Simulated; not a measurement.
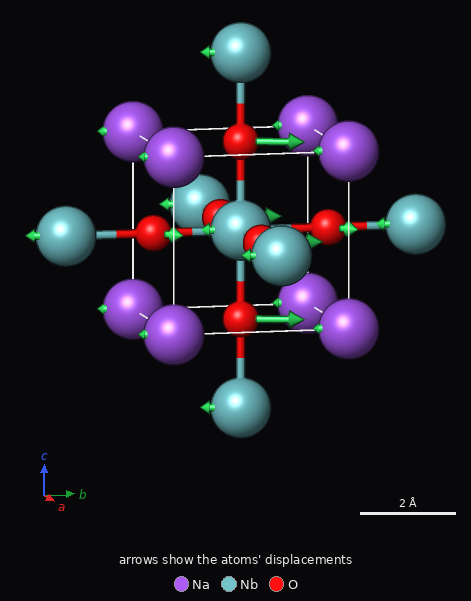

Lattice vibrations of solid NaNbO$_{3}$ relaxed at 35 GPa, at the zone centre. The optical levels lie at 192i (×3), 135i (×3), 161 (×3), 735 (×3) cm⁻¹. One mode is drawn. The green arrows give the relative displacements of the atoms. Style: ball-and-stick. Shown: the cell of the calculation, slightly off an axis. Only the shorter bonds are drawn.

The calculation used an electronic-structure code, DFT PBE, scalar-relativistic, plane waves, PAW. Set-up: plane-wave cutoff 420 eV; k-point mesh 8 × 8 × 8; occupations fixed; target pressure 35 GPa; no spin polarisation.

Frequencies are those without the non-analytic (LO–TO) term.

Q: Which of these frequencies is the drawn mode's?

A: The level at 192i cm⁻¹. This is the T₁u mode (triply degenerate; one member of the set is drawn), the lowest optical level, infrared-active by symmetry. The kinetic energy is shared as O 74 %, Nb 23 %, Na 3 %. The frequency is imaginary, so the structure is unstable against this distortion. Freezing in the drawn pattern lowers the space group from Pm-3m to Pm (No. 6). Its infrared intensity is 120 (D/Å)²/amu for the set.

Timing: the PBE phonon run behind this took 7 min of wall time on one thread of Arm Neoverse N1. Launch command: `dft run input.yaml --threads 1 --pin off --max-ram 1228MiB --backend cpu --events-out ev --progress --plain --runs-dir out`. The host was shared, so the time is rough. The program was a development build.
